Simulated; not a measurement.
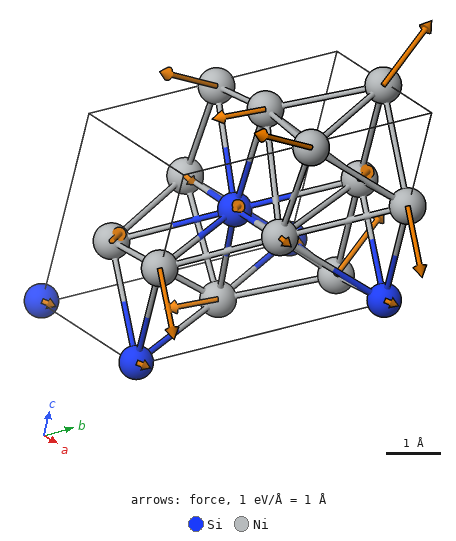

Starting geometry of solid SiNi₃ (set up in P1) with the computed forces as orange arrows. Style: ball-and-stick. Shown: the cell of the calculation, reduced to other axes, slightly off an axis. Lengths and directions refer to the drawn axes.

Case: all atoms moved at random, sigma 0.05 Å for each component; relaxed back.

Computed with DFT PBE, scalar-relativistic, plane waves, PAW. Settings: plane-wave cutoff 420 eV; k-point mesh 8 × 8 × 8; occupations gaussian; smearing width 0.15 eV; no spin polarisation; cell and atoms relaxed; force threshold 0.01 eV/Å; at most 80 steps.

> What follows when this structure is relaxed?

It isn't relaxed: the largest force vector, on a Ni atom, is 1.69 eV/Å. The final displacements follow the starting forces only in part (cosine between the two patterns 0.77). The atom that moves furthest is a Ni atom (0.13 Å roughly along [2 −3 0]). Largest moves by element: Ni 0.13 Å, Si 0.07 Å. The cell stays as it was. Near-neighbour distances that change, for instance: Ni–Ni 2.608 → 2.479 Å, Ni–Ni 2.354 → 2.479 Å, Ni–Si 2.597 → 2.480 Å, Ni–Si 2.362 → 2.479 Å. The space group (tolerance 0.01 Å) goes from P1 (No. 1) to Pm-3m (No. 221). Over 4 accepted moves (6 points after the start) the energy falls by 0.281 eV per cell of the calculation. The largest force component goes from 1.5 to 0.00056 eV/Å. The pressure goes from 1.96 to 0.00 GPa. The line search rejected the trial step at point 3 of the run, counted from 0. At 1 point the geometry stayed and the basis and grid were re-selected for the new cell (energy shift of less than 0.05 meV per cell of the calculation at most each time). Cost: 9.7 min on 2 threads of Arm Neoverse V2, on a shared host, peak memory 1.3 GiB.
